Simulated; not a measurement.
Al8As8H (charge −1): single-point calculation

- system: Al8As8H (defect cell, 17 atoms in the cell, total charge −1)
- method: DFT, PBE, plane waves, PAW, no spin polarisation

The structure derives from a Materials Project entry. Some settings of this run were made unusual or wrong on purpose. Figures and captions count atoms from 1; the log counts them from 0 in places.

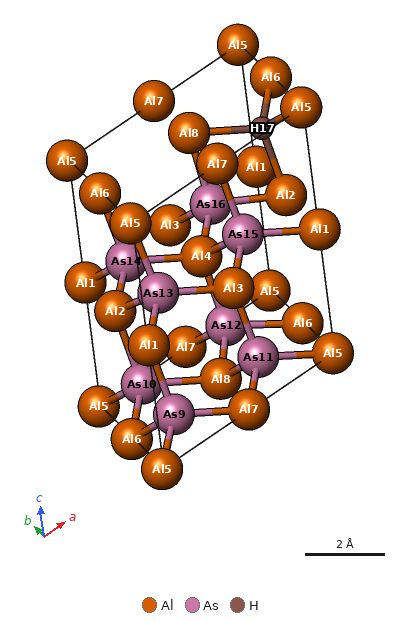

*The input geometry (ball-and-stick view of the cell of the calculation, seen slightly off an axis; atoms are numbered from 1 in the order of the input).*

Near neighbours in the crystal (not all of them lie inside the picture): Al has 4 As at 1.96 to 2.01 Å; Al has 4 As at 1.97 to 2.07 Å and 1 H at 1.90 Å; As has 4 Al at 1.96 to 2.07 Å; H has 4 Al at 1.90 Å.

## The input
```yaml
crystal:
  lattice:
    - [0.0, 4.58232986, -4.58232986]
    - [4.58232986, 4.58232986, 0.0]
    - [4.58232986, 0.0, -4.58232986]
  atoms:
    - { symbol: Al, position: [0.0041537505, -0.0013845835, 0.4986154165] }
    - { symbol: Al, position: [-0.0052782786, 0.4947217214, 0.5158348357] }
    - { symbol: Al, position: [0.4986154165, -0.0013845835, 0.4986154165] }
    - { symbol: Al, position: [0.4986154165, 0.5041537505, 0.4986154165] }
    - { symbol: Al, position: [-0.0052782786, 0.0158348357, 0.9947217214] }
    - { symbol: Al, position: [-0.0052782786, 0.4947217214, 0.9947217214] }
    - { symbol: Al, position: [0.4986154165, -0.0013845835, 1.0041537505] }
    - { symbol: Al, position: [0.5158348357, 0.4947217214, 0.9947217214] }
    - { symbol: As, position: [0.127976431, 0.122023569, 0.127976431] }
    - { symbol: As, position: [0.125, 0.625, 0.125] }
    - { symbol: As, position: [0.622023569, 0.122023569, 0.127976431] }
    - { symbol: As, position: [0.622023569, 0.627976431, 0.127976431] }
    - { symbol: As, position: [0.127976431, 0.122023569, 0.622023569] }
    - { symbol: As, position: [0.127976431, 0.627976431, 0.622023569] }
    - { symbol: As, position: [0.625, 0.125, 0.625] }
    - { symbol: As, position: [0.622023569, 0.627976431, 0.622023569] }
    - { symbol: H, position: [0.875, 0.375, 0.875] }
  host:
    lattice:
      - [0.0, 2.8639561605, 2.8639561605]
      - [2.8639561605, 0.0, 2.8639561605]
      - [2.8639561605, 2.8639561605, 0.0]
    atoms:
      - { symbol: Al, position: [0.0, 0.0, 0.0] }
      - { symbol: As, position: [0.75, 0.75, 0.75] }
total_charge: -1
basis:
  ecutwfc: 420
  xc_grid: 2
kpoints:
  mp_grid: { grid: [2, 2, 2], shift: [0.0, 0.0, 0.0] }
hamiltonian:
  xc: pbe
scf:
  occupations: { method: gaussian, width: 0.01 }
  max_iter: 75
output:
  forces: true
  eigenvalues: true
```

Machine: 4 threads of Intel Xeon (Sapphire Rapids), 64 GiB of memory available, shared host.

Launch command:
```bash
dft run input.yaml --threads 4 --pin off --max-ram 8192MiB --backend cpu --events-out ev --progress --plain --runs-dir out
```

## What the program printed
```
Engine: dft, x86_64-unknown-linux-gnu
Pseudopotentials: kind: paw
Pseudopotential: Al, paw, valence charge 3, recommended cutoff 420 eV (normal), Al.paw
Pseudopotential: As, paw, valence charge 15, recommended cutoff 420 eV (normal), As.paw
Pseudopotential: H, paw, valence charge 1, recommended cutoff 420 eV (normal), H.paw
Functional definition: PBE
  parameter kappa = 0.804
  parameter beta = 0.06672455060314922
  exchange = pbe_x(kappa = kappa, mu = beta*pi^2/3)
  correlation = pbe_c(beta = beta)
Crystal: 17 atoms, lattice volume = 192.437 Å³
Basis set: ecut = 420 eV, 3719 PW (Γ), exchange–correlation on 90×90×90 points (8 copies of the dense FFT grid, shifted against one another)
Bands: 90, of which v1, the nominal top of the filled ones, is band 73 counted from 1 (72 counted from 0)
Symmetry: 24 space group operations
Space group: F-43m (ITA 216), of the structure as read, at distance tolerance 5.8e-5 Å
k-points: 3 of 8
Non-local potential: Al, projectors of the file, l = 0: 2, l = 1: 2, l = 2: 1
Non-local potential: As, projectors of the file, l = 0: 2, l = 1: 2, l = 2: 3, l = 3: 1
Non-local potential: H, projectors of the file, l = 0: 2, l = 1: 1
PAW form: soft (Blöchl's): semilocal exchange-correlation on the pseudo side does not see the compensation charge
PAW one-centre angular grid: Al, 110 points (default); XC on 64 Gauss nodes
PAW one-centre angular grid: As, 590 points (default); XC on 64 Gauss nodes
PAW one-centre angular grid: H, 110 points (default); XC on 64 Gauss nodes
Initial density: superposition of atomic densities (neutral atoms scaled as one to the charged cell's electrons: chi_scale 0, normalization atom), corrected by the library's trained network
Initial wavefunctions: pseudopotential atomic-orbital guess
Functional: x = pbe(κ = 0.804, μ = 0.2195149727645171), c = pbe(β = 0.06672455060314922)
SCF iter   1: F=—  HF=-43096.332474 eV  |F-HF|=—  |Δ(HF+E_count)|=         —  Δρ=2.46e-2  dr2=1.08e0  ethr=1.77e-3  ⟨swp⟩=7.3  Hψ=1126  notcnv=0  defer=1
preconditioner: auto → Resta (q_TF=auto, 2.606 Å⁻¹)  ε∞=4.6  [insulator: Δε(μ)=0.411 eV  Ē_g=11.460 eV  σ=0.010 eV  W_gap=0.67  n_scr=58 (ndim 8)  ℏωp=21.7 eV  f_vac=0.000  D(μ)=38.57/eV (n_scr^D=724)  ε∞_Penn≈4.6]
SCF iter   2: F=—  HF=-43095.951305 eV  |F-HF|=—  |Δ(HF+E_count)|=   3.81e-1  Δρ=1.27e-2  dr2=2.43e-1  ethr=7.37e-4  ⟨swp⟩=2.3  Hψ=354  notcnv=0  defer=28
SCF iter   3: F=—  HF=-43095.820163 eV  |F-HF|=—  |Δ(HF+E_count)|=   1.31e-1  Δρ=2.93e-3  dr2=1.13e-2  ethr=1.67e-4  ⟨swp⟩=3.7  Hψ=514  notcnv=0  defer=28
SCF iter   4: F=—  HF=-43095.811961 eV  |F-HF|=—  |Δ(HF+E_count)|=   8.20e-3  Δρ=8.30e-4  dr2=6.28e-4  ethr=7.75e-6  ⟨swp⟩=2.7  Hψ=538  notcnv=0  defer=13
automatic band count: iteration 4 solves 85 bands in place of 90: the levels show a gap, and the empty bands left out lie too high to hold charge; the band table lists the bands solved (type scf.n_extra_bands for more)
SCF iter   5: F=—  HF=-43095.812028 eV  |F-HF|=—  |Δ(HF+E_count)|=   6.75e-5  Δρ=1.47e-4  dr2=2.04e-5  ethr=4.30e-7  ⟨swp⟩=2.0  Hψ=484  notcnv=0  defer=13
SCF iter   6: F=—  HF=-43095.811952 eV  |F-HF|=—  |Δ(HF+E_count)|=   7.62e-5  Δρ=2.33e-5  dr2=8.17e-7  ethr=1.40e-8  ⟨swp⟩=2.0  Hψ=458  notcnv=0  defer=13
SCF iter   7: F=—  HF=-43095.811952 eV  |F-HF|=—  |Δ(HF+E_count)|=   2.26e-7  Δρ=6.99e-6  dr2=1.26e-7  ethr=6.85e-11  ⟨swp⟩=12.0  Hψ=1153  notcnv=0
SCF iter   8: F=-43095.811952 eV  HF=-43095.811952 eV  |F-HF|=1.81e-9  |Δ(HF+E_count)|=   1.62e-7  Δρ=2.64e-6  dr2=1.30e-8  ethr=6.85e-11  ⟨swp⟩=5.0  Hψ=957  notcnv=0
SCF 1 converged in 8 iterations: F = -43095.811952 eV  dr2 = 1.30e-8
  greatest PAW one-centre occupation: 0.999 electrons in one spin orbital (limit 2), on the As atom at site 11 (counted from 0), in its partial waves of l = 2
SCF converged after 8 iterations
Free energy (F): -43095.811952 eV
Harris-Foulkes:  -43095.811952 eV  (|F-HF|=1.81e-9)
Internal energy: -43095.810024 eV  (E = F + TS)
E sigma→0 (E₀):  -43095.810988 eV
Entropy (-TS):   -0.001928 eV (-0.113 meV/atom)
Fermi energy:    15.962302 eV
--- Per-component energies (eV) ---
  E_band       = -931.331861
  E_kinetic    = 1269.820732
  E_local      = -12558.332446  (includes V_loc(G=0)·N_el)
  E_nonlocal   = -5257.475356
  E_hartree    = 7383.757138
  E_xc         = -1066.784066
  E_vxc        = -1013.732631  (∫ρ·V_xc dr)
  E_paw        = -18413.315684  (= ΣΔE_a)
  E_vpaw       = 1860.878279  (= ΣTr[D̂ρ^β])
  E_aug_tail   = -0.001309  (compensation charges beyond the density's cutoff)
  E_ewald      = -14453.479033
  E_smearing   = -0.001928  (= −TS)
  E_closure    = 0.000000  (closes the sum)
  E_deformation_potential = -24.556063  (in the stress; not in F)
  Σ components = -43095.811952   (vs F -43095.811952, Δ=0.00e0)
--- Forces (eV/Å), atoms counted from 1 ---
  atom   1  Al     0.93569083    -0.93569083     0.93569083
  atom   2  Al    -0.81456420     0.81456420     0.81456420
  atom   3  Al     0.93569083     0.93569083    -0.93569083
  atom   4  Al    -0.93569083    -0.93569083    -0.93569083
  atom   5  Al    -0.81456420    -0.81456420    -0.81456420
  atom   6  Al     0.81456420     0.81456420    -0.81456420
  atom   7  Al    -0.93569083     0.93569083     0.93569083
  atom   8  Al     0.81456420    -0.81456420     0.81456420
  atom   9  As    -0.00000000    -0.00000000    -0.45846022
  atom  10  As     0.00000000     0.00000000     0.00000000
  atom  11  As     0.00000000    -0.45846022    -0.00000000
  atom  12  As     0.45846022     0.00000000     0.00000000
  atom  13  As    -0.45846022     0.00000000    -0.00000000
  atom  14  As     0.00000000     0.45846022     0.00000000
  atom  15  As    -0.00000000    -0.00000000    -0.00000000
  atom  16  As     0.00000000     0.00000000     0.45846022
  atom  17  H      0.00000000     0.00000000     0.00000000
  max |Σ_I F_I| component: 1.00e-15 eV/Å
--- Band table (eV) ---
  k-point 0: bands = ["-19.4042", "-19.4042", "-19.4042", "-19.3885", "-19.3885", "-19.3885", "-19.3854", "-19.3854", "-19.3854", "-19.3788", "-19.3708", "-19.3708", "-19.3708", "-19.3682", "-19.3682", "-19.3682", "-19.3672", "-19.3672", "-19.3391", "-19.3263", "-19.3263", "-19.3263", "-19.3214", "-19.3214", "-19.3199", "-19.3199", "-19.3114", "-19.3114", "-19.3114", "-19.3007", "-19.2775", "-19.2775", "-19.2775", "-19.2267", "-19.2267", "-18.8826", "-18.8826", "-18.8826", "-18.8402", "-18.8402", "-1.0666", "2.3522", "2.3522", "2.3522", "2.7983", "3.7346", "3.7346", "4.0032", "5.2356", "6.4742", "6.4742", "6.4742", "7.3837", "7.3837", "7.3837", "11.9706", "11.9706", "11.9706", "11.9940", "11.9940", "11.9940", "12.6837", "14.3681", "14.3681", "14.6508", "14.6508", "14.6508", "14.8860", "14.8860", "14.8860", "15.6434", "15.6434", "15.9653", "15.9653", "15.9653", "17.8975", "17.8975", "17.8975", "20.0157", "20.2762", "20.2762", "20.2762", "20.6474", "20.6474", "20.6474"]
  k-point 1: bands = ["-19.4015", "-19.3982", "-19.3982", "-19.3911", "-19.3911", "-19.3902", "-19.3824", "-19.3813", "-19.3813", "-19.3752", "-19.3745", "-19.3745", "-19.3739", "-19.3705", "-19.3692", "-19.3692", "-19.3681", "-19.3681", "-19.3332", "-19.3323", "-19.3240", "-19.3240", "-19.3236", "-19.3236", "-19.3163", "-19.3163", "-19.3153", "-19.3153", "-19.3070", "-19.3057", "-19.2785", "-19.2783", "-19.2783", "-19.2271", "-19.2271", "-18.8828", "-18.8827", "-18.8827", "-18.8404", "-18.8404", "0.0434", "0.1928", "2.7523", "2.7523", "2.7976", "2.7976", "2.8167", "3.2827", "6.8236", "7.7988", "7.9530", "7.9530", "8.1673", "8.1673", "10.4004", "10.6986", "10.9466", "10.9466", "11.0415", "11.0415", "11.0603", "11.4367", "12.9132", "12.9318", "12.9318", "13.0711", "13.0711", "13.1077", "14.8397", "15.0662", "15.0662", "15.3240", "15.3240", "17.5128", "17.7777", "17.7777", "17.9399", "17.9399", "20.8037", "21.1928", "21.7454", "21.7454", "21.8047", "21.8980", "21.8980"]
  k-point 2: bands = ["-19.4033", "-19.3936", "-19.3936", "-19.3905", "-19.3905", "-19.3873", "-19.3842", "-19.3813", "-19.3813", "-19.3798", "-19.3798", "-19.3748", "-19.3719", "-19.3710", "-19.3694", "-19.3694", "-19.3680", "-19.3667", "-19.3332", "-19.3272", "-19.3268", "-19.3263", "-19.3263", "-19.3211", "-19.3192", "-19.3134", "-19.3129", "-19.3123", "-19.3123", "-19.3065", "-19.2792", "-19.2792", "-19.2777", "-19.2274", "-19.2272", "-18.8829", "-18.8829", "-18.8826", "-18.8404", "-18.8404", "0.3504", "0.7059", "1.6901", "1.9121", "1.9121", "2.3449", "3.9186", "4.2072", "7.7019", "8.6486", "8.6486", "9.1716", "9.1716", "9.2136", "9.4408", "9.4408", "9.6593", "10.2596", "10.3068", "10.6224", "10.6224", "10.8489", "12.0611", "12.0937", "13.2335", "13.2335", "13.5628", "13.5628", "14.1725", "14.4455", "14.6344", "14.6344", "15.8560", "18.4789", "18.7891", "19.3484", "19.5139", "19.5139", "19.6535", "19.8450", "20.0089", "20.4767", "22.8352", "22.8352", "22.8843"]
```

## Outcome

```csv
quantity,value
outcome,converged
electrons treated,146
free energy,−43095.8120 eV
Fermi energy,15.962 eV
gap on the k-point mesh,none (metallic)
largest force (length of the vector),1.621 eV/Å
wall time,0.94 s (CPU time 2.9 s)
peak memory,0.58 GiB
```

## Diagnosis

The input was spoiled on purpose: a lattice far too small (`crystal.lattice`). The atoms are squeezed together and the pressure is enormous. The program still converged; that alone doesn't make its numbers results for the intended system.
